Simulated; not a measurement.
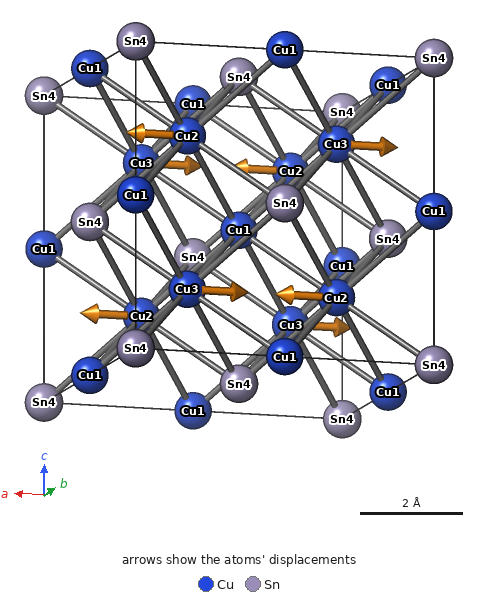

One vibrational mode of solid Cu3Sn at the zone centre. The orange arrows give the relative displacements of the atoms. Style: ball-and-stick. Shown: the conventional cell (4 times the calculation's cell), from a free direction. Lengths and directions refer to the drawn axes.

Computed with DFT PBE, scalar-relativistic, plane waves, PAW.

Input
```yaml
crystal:
  lattice:
    - [0.0, 3.0845756438, 3.0845756438]
    - [3.0845756438, 0.0, 3.0845756438]
    - [3.0845756438, 3.0845756438, 0.0]
  atoms:
    - { symbol: Cu, position: [0.5, 0.5, 0.5] }
    - { symbol: Cu, position: [0.75, 0.75, 0.75] }
    - { symbol: Cu, position: [0.25, 0.25, 0.25] }
    - { symbol: Sn, position: [0.0, 0.0, 0.0] }
basis:
  ecutwfc: 420
kpoints:
  mp_grid: { grid: [14, 14, 14] }
hamiltonian:
  xc: pbe
scf:
  occupations: { method: fermi_dirac, width: 0.15 }
output:
  eigenvalues: true
phonons:
  method: dfpt
  eigenvectors: true
```

Run as
```bash
dft run input.yaml --threads 1 --pin off --max-ram 2560MiB --backend cpu --events-out ev --progress --plain --runs-dir out
```

The frequencies depend somewhat on the k-mesh and the smearing.

Q: Describe the mode and give its frequency.

A: This is the T₂g mode (triply degenerate; one member of the set is drawn) at 14.9 meV, optical level 2 of 3, counted from below, Raman-active by symmetry. The Cu (4b) and Sn atoms stay at rest; atoms of one kind move against one another, with no net shift of their sublattice.

The PBE phonon run behind this took 2.4 min of wall time on one thread of Intel Xeon 6975P-C (Granite Rapids), with a peak memory of 1.9 GiB. The host was shared, so the time is rough. The program was a development build.
